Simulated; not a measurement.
Consider Zn$_{2}$SeS.

Input file:

```
crystal:
  lattice:
    - [1.9537496344, 1.1279978773, 6.383653157]
    - [-1.9537496344, 1.1279978773, 6.383653157]
    - [0.0, -2.2559957547, 6.383653157]
  atoms:
    - { symbol: Se, position: [0.62452694, 0.62452694, 0.62452694] }
    - { symbol: Zn, position: [0.49637739, 0.49637739, 0.49637739] }
    - { symbol: Zn, position: [0.00374386, 0.00374386, 0.00374386] }
    - { symbol: S, position: [0.12535081, 0.12535081, 0.12535081] }
hamiltonian:
  xc: r2scan
  pseudopotentials: { kind: paw }
kpoints:
  mp_grid: { grid: [8, 8, 8] }
  band_path:
    path:
      - [[0.0, 0.0, 0.0], [0.5, 0.0, 0.0], [0.5, 0.1874821616, -0.1874821616]]
      - [[0.8125178384, 0.5, 0.1874821616], [0.5, 0.5, 0.5], [0.0, 0.0, 0.0], [0.3437410808, 0.0, -0.3437410808]]
      - [[0.6562589192, 0.3437410808, 0.0], [0.5, 0.5, 0.0], [0.6562589192, 0.6562589192, 0.1874821616], [0.5, 0.5, 0.5]]
      - [[0.5, 0.0, 0.0], [0.8125178384, 0.3437410808, 0.3437410808]]
    npoints: 14
scf:
  occupations: { method: fermi_dirac, width: 0.05 }
  n_extra_bands: 10
output:
  forces: true
  stress: true
  eigenvalues: true
  fatbands: false
  write_density: true
  write_potential: true
  elf: true
  volumetric_format: npy
```

Launched as:

```sh
dft run input.yaml --threads 2 --pin off --max-ram 5632MiB --backend cpu --events-out ev --progress --plain --runs-dir out
```

Below, planes, directions and counts refer to the conventional cell (a = 3.91 Å, b = 3.91 Å, c = 19.15 Å, α = 90.00°, β = 90.00°, γ = 120.00°).

Space group R3m; a cell that goes back to a database of computed crystals (as listed there, or changed since), not necessarily the ambient phase.

Method: Kohn-Sham DFT of a periodic cell, r2SCAN, built-in PAW.

### Predict the valence pseudo-density and electron localisation function between the atoms.

Zn–S (2.33 Å): ρ is about 0.53 e/Å³ halfway; the ELF peaks at about 0.90 in the valence shell of S, 0.9 Å from its nucleus, and is about 0.60 at the midpoint.

### Does the calculation give a band gap?

It is gapped, with a Kohn–Sham gap of 2.0 eV at the computed k-points, an upper bound to the gap of this method.

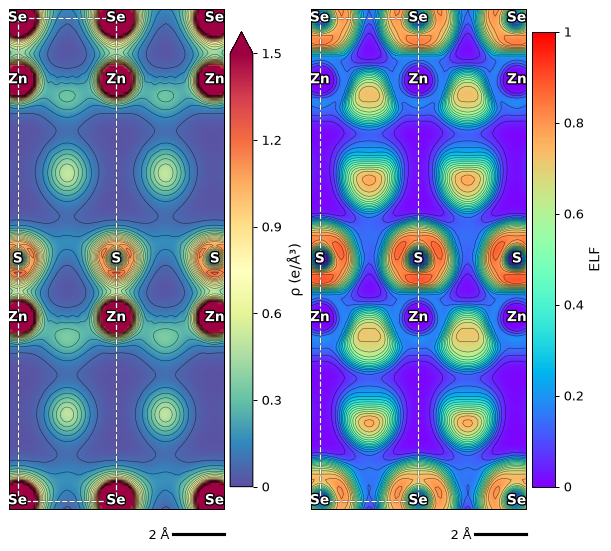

Computed valence pseudo-density and electron localisation function on the (100) plane of the conventional cell, in this order. 

Core electrons are frozen (PAW), and the valence fields are smoothed inside the atomic spheres.

A run of the r2SCAN band structure behind this (4 atoms in its input) took 50 s (wall time) on 2 threads of Arm Neoverse V1, with a peak memory of 0.69 GiB. The host was shared with other jobs. The program was a development build.
